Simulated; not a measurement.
Single-point calculation of HgTe

System: HgTe (I-4m2, 2 atoms in the cell).
Method: DFT PBE, scalar-relativistic, plane waves, PAW, no spin polarisation.

The structure derives from an entry of the Crystallography Open Database. It belongs to a series of runs on one base structure; here: strain +0.000 along x and y, +0.015 along z, atoms carried along. Figures and captions count atoms from 1; the log counts them from 0 in places.

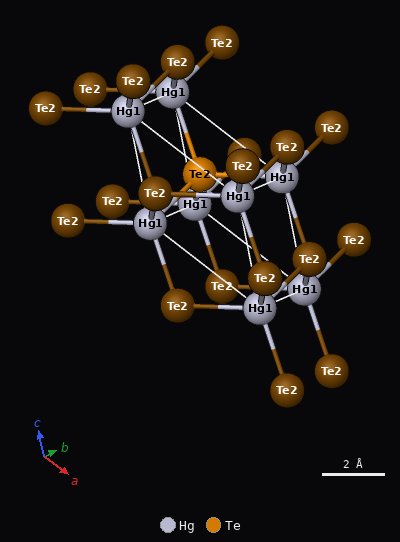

Figure 1. The structure as given in the input (ball-and-stick view of the reduced cell, seen slightly off an axis; neighbours outside the cell are drawn fainter; atoms are numbered from 1 in the order of the input). An atom can appear more than once, as a periodic image. Near neighbours in the periodic cell (some may lie outside the picture): Hg has 4 Te at 2.81 Å; Te has 4 Hg at 2.81 Å.

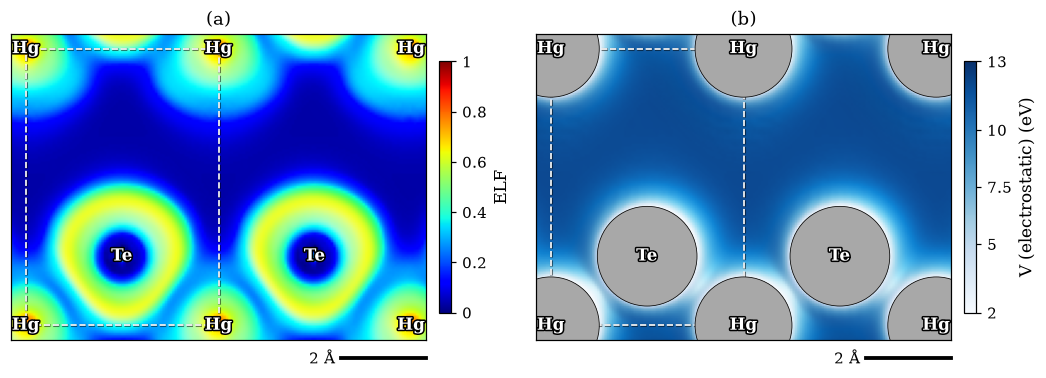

Figure 2. (a) electron localisation function; (b) electrostatic potential (local pseudopotential plus Hartree) felt by an electron on the (100) plane of the conventional cell. Grey discs, where drawn, cover atomic cores. The section cuts through Hg and Te sites. Hg–Te (2.81 Å): the ELF peaks at about 0.60 in the valence shell of Te, 1.2 Å from its nucleus, and drops to about 0.25 between the two atoms. The strong features right at Hg lie inside the PAW spheres (semicore, d or f shells) and say nothing about bonding. Outside the cores the potential energy rises away from the atoms and is highest about 2.8 Å from the nearest atoms; outside the discs it spans about 10 eV, and its zero is arbitrary. The plotted fields are those of the smooth pseudo-waves, so they aren't physical inside the PAW spheres.

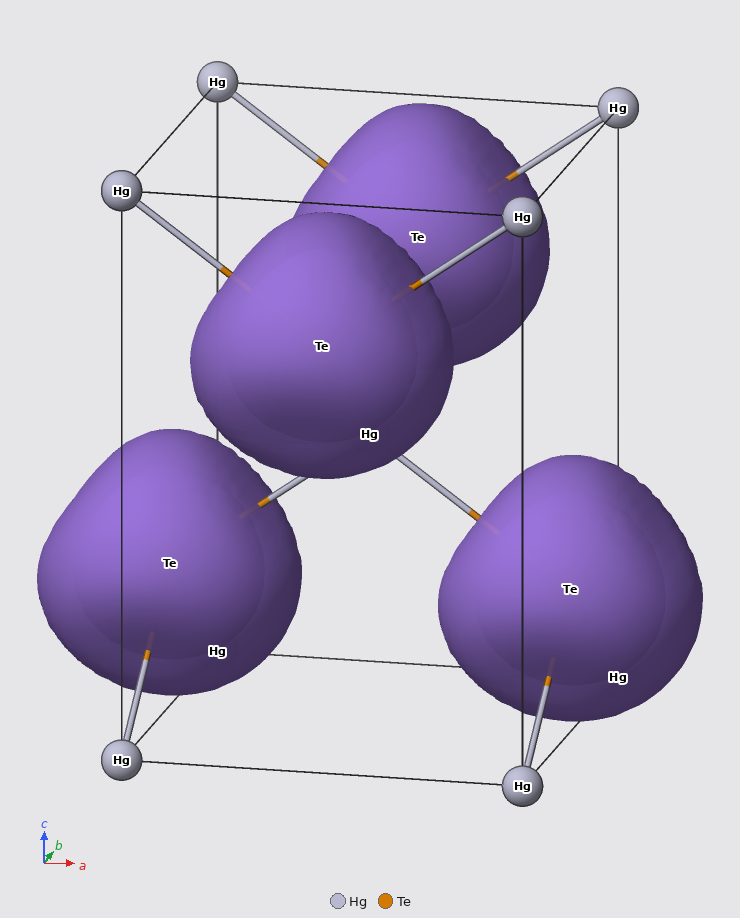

Figure 3. Isosurface of the ELF at 0.55 (purple), seen slightly off an axis. Core shells and regions of very low density are left out. Sticks mark near contacts. The outline is the cell set on symmetry axes. Profiles from the grid: Hg–Te (2.81 Å): the ELF peaks at about 0.60 in the valence shell of Te, 1.2 Å from its nucleus, and drops to about 0.25 between the two atoms.

The input and output of the run follow.

The input
```yaml
crystal:
  lattice:
    - [0.0, 3.2235, 3.2718525]
    - [3.2235, 0.0, 3.2718525]
    - [3.2235, 3.2235, 0.0]
  atoms:
    - { symbol: Hg, position: [0.0, 0.0, 0.0] }
    - { symbol: Te, position: [0.75, 0.75, 0.75] }
basis:
  ecutwfc: 420
kpoints:
  mp_grid: { grid: [14, 14, 14] }
hamiltonian:
  xc: pbe
scf:
  occupations: { method: gaussian, width: 0.15 }
output:
  forces: true
  stress: true
  eigenvalues: true
  write_density: true
  write_potential: true
  elf: true
  volumetric_format: npy
```

Command:
```bash
dft run input.yaml --threads 1 --pin off --max-ram 2560MiB --backend cpu --events-out ev --progress --plain --runs-dir out
```

What the program printed
```
Engine: dft, x86_64-unknown-linux-gnu
Pseudopotentials: kind: paw
Pseudopotential: Hg, paw, valence charge 20, recommended cutoff 420 eV (normal), Hg.paw
Pseudopotential: Te, paw, valence charge 16, recommended cutoff 420 eV (normal), Te.paw
Functional definition: PBE
  parameter kappa = 0.804
  parameter beta = 0.06672455060314922
  exchange = pbe_x(kappa = kappa, mu = beta*pi^2/3)
  correlation = pbe_c(beta = beta)
Crystal: 2 atoms, lattice volume = 67.995 Å³
Basis set: ecut = 420 eV, 1363 PW (Γ), exchange–correlation on 64×64×64 points (8 copies of the dense FFT grid, shifted against one another)
Bands: 22, of which v1, the nominal top of the filled ones, is band 18 counted from 1 (17 counted from 0)
Symmetry: 8 space group operations
Space group: I-4m2 (ITA 119), of the structure as read, at distance tolerance 4.1e-5 Å
k-points: 244 of 2744 (time reversal used)
Non-local potential: Hg, projectors of the file, l = 0: 3, l = 1: 2, l = 2: 2, l = 3: 1
Non-local potential: Te, projectors of the file, l = 0: 2, l = 1: 2, l = 2: 2, l = 3: 2
PAW form: soft (Blöchl's): semilocal exchange-correlation on the pseudo side does not see the compensation charge
PAW one-centre angular grid: Hg, 590 points (default); XC on 64 Gauss nodes
PAW one-centre angular grid: Te, 590 points (default); XC on 64 Gauss nodes
Initial density: superposition of atomic densities (neutral atoms: chi_scale 0, normalization atom), corrected by the library's trained network
Initial wavefunctions: pseudopotential atomic-orbital guess
Functional: x = pbe(κ = 0.804, μ = 0.2195149727645171), c = pbe(β = 0.06672455060314922)
SCF iter   1: F=—  HF=-20793.697052 eV  |F-HF|=—  |Δ(HF+E_count)|=         —  Δρ=1.22e-3  dr2=2.21e-3  ethr=1.77e-3  ⟨swp⟩=5.9  Hψ=24846  notcnv=0
preconditioner: auto → none  [insulator: Δε(μ)=0.338 eV  Ē_g=10.583 eV  σ=0.150 eV  W_gap=0.85  n_scr=14 (ndim 8)  ℏωp=19.1 eV  f_vac=0.185  D(μ)=0.02/eV (n_scr^D=0)  ε∞_Penn≈4.3]
SCF iter   2: F=—  HF=-20793.696832 eV  |F-HF|=—  |Δ(HF+E_count)|=   2.20e-4  Δρ=5.40e-4  dr2=2.36e-4  ethr=6.13e-6  ⟨swp⟩=2.3  Hψ=9868  notcnv=0
SCF iter   3: F=—  HF=-20793.696920 eV  |F-HF|=—  |Δ(HF+E_count)|=   8.76e-5  Δρ=2.30e-4  dr2=3.42e-5  ethr=6.55e-7  ⟨swp⟩=2.0  Hψ=7358  notcnv=0
SCF iter   4: F=—  HF=-20793.696975 eV  |F-HF|=—  |Δ(HF+E_count)|=   5.59e-5  Δρ=9.98e-5  dr2=8.79e-6  ethr=9.49e-8  ⟨swp⟩=2.0  Hψ=7506  notcnv=0
SCF iter   5: F=—  HF=-20793.696993 eV  |F-HF|=—  |Δ(HF+E_count)|=   1.75e-5  Δρ=2.53e-5  dr2=4.79e-7  ethr=2.44e-8  ⟨swp⟩=2.0  Hψ=7567  notcnv=0
SCF iter   6: F=-20793.696995 eV  HF=-20793.696995 eV  |F-HF|=6.37e-8  |Δ(HF+E_count)|=   1.67e-6  Δρ=4.66e-6  dr2=1.56e-8  ethr=2.78e-10  ⟨swp⟩=12.6  Hψ=41488  notcnv=0
SCF 1 converged in 6 iterations: F = -20793.696995 eV  dr2 = 1.56e-8
  greatest PAW one-centre occupation: 1.000 electrons in one spin orbital (limit 2), on the Hg atom at site 0 (counted from 0), in its partial waves of l = 0
SCF converged after 6 iterations
Free energy (F): -20793.696995 eV
Harris-Foulkes:  -20793.696995 eV  (|F-HF|=6.37e-8)
Internal energy: -20793.696776 eV  (E = F + TS)
E sigma→0 (E₀):  -20793.696885 eV
Entropy (-TS):   -0.000219 eV (-0.110 meV/atom)
Fermi energy:    8.760588 eV
--- Per-component energies (eV) ---
  E_band       = -774.293158
  E_kinetic    = 784.473274
  E_local      = -4818.687236  (includes V_loc(G=0)·N_el)
  E_nonlocal   = -237.915009
  E_hartree    = 2342.604559
  E_xc         = -344.806619
  E_vxc        = -366.579759  (∫ρ·V_xc dr)
  E_paw        = -14606.654343  (= ΣΔE_a)
  E_vpaw       = -820.796722  (= ΣTr[D̂ρ^β])
  E_aug_tail   = 0.000744  (compensation charges beyond the density's cutoff)
  E_ewald      = -3912.712147
  E_smearing   = -0.000219  (= −TS)
  E_closure    = 0.000000  (closes the sum)
  Σ components = -20793.696995   (vs F -20793.696995, Δ=0.00e0)
--- Forces (eV/Å), atoms counted from 1 ---
  atom   1  Hg     0.00000000     0.00000000     0.00000000
  atom   2  Te    -0.00000000    -0.00000000    -0.00000000
  max |Σ_I F_I| component: 6.25e-17 eV/Å
--- Stress (GPa, compression-positive) ---
        3.346063      -0.000000      -0.000000
       -0.000000       3.346063      -0.000000
       -0.000000      -0.000000       3.151832
  P = ⅓ Tr σ = 3.2813 GPa (32.813 kbar)
--- Band table (eV; the first three rows and the last of 244) ---
  k-point 0: bands = ["-106.2464", "-54.7039", "-54.7039", "-54.7037", "-28.0907", "-28.0907", "-28.0883", "-28.0838", "-28.0806", "-3.3116", "1.3127", "1.3165", "1.3165", "1.8319", "1.8420", "7.8868", "8.5867", "8.6396", "8.6396", "12.8843", "12.8843", "12.8861"]
  k-point 1: bands = ["-106.2464", "-54.7039", "-54.7039", "-54.7037", "-28.0907", "-28.0907", "-28.0882", "-28.0837", "-28.0806", "-3.2861", "1.3200", "1.3238", "1.3251", "1.8312", "1.8410", "7.3839", "8.5429", "8.5807", "8.9824", "12.8049", "12.9667", "12.9676"]
  k-point 2: bands = ["-106.2464", "-54.7039", "-54.7039", "-54.7037", "-28.0907", "-28.0907", "-28.0882", "-28.0837", "-28.0806", "-3.2135", "1.3401", "1.3438", "1.3556", "1.8302", "1.8388", "6.5671", "8.3829", "8.4252", "9.3525", "12.8330", "13.1726", "13.1772"]
  k-point 243: bands = ["-106.2464", "-54.7039", "-54.7039", "-54.7038", "-28.0903", "-28.0903", "-28.0891", "-28.0838", "-28.0802", "-2.5567", "1.4972", "1.6518", "1.6518", "1.8993", "2.2670", "3.1905", "6.4230", "6.4230", "10.6077", "11.1837", "16.7266", "17.4697"]
```

Key numbers

- outcome: converged
- space group (tolerance 0.01 Å): I-4m2 (119)
- electrons treated: 36
- free energy: −20793.6970 eV
- Fermi energy: 8.761 eV
- gap on the k-point mesh: none (metallic)
- pressure: 3.28 GPa
- largest force (length of the vector): under 0.001 eV/Å
- hardware: 1 thread of AMD EPYC (Zen 5), 32 GiB of memory available, shared host
- wall time: 15 s
- peak memory: 0.66 GiB

Remarks

Spin–orbit coupling is left out, which matters for Hg.
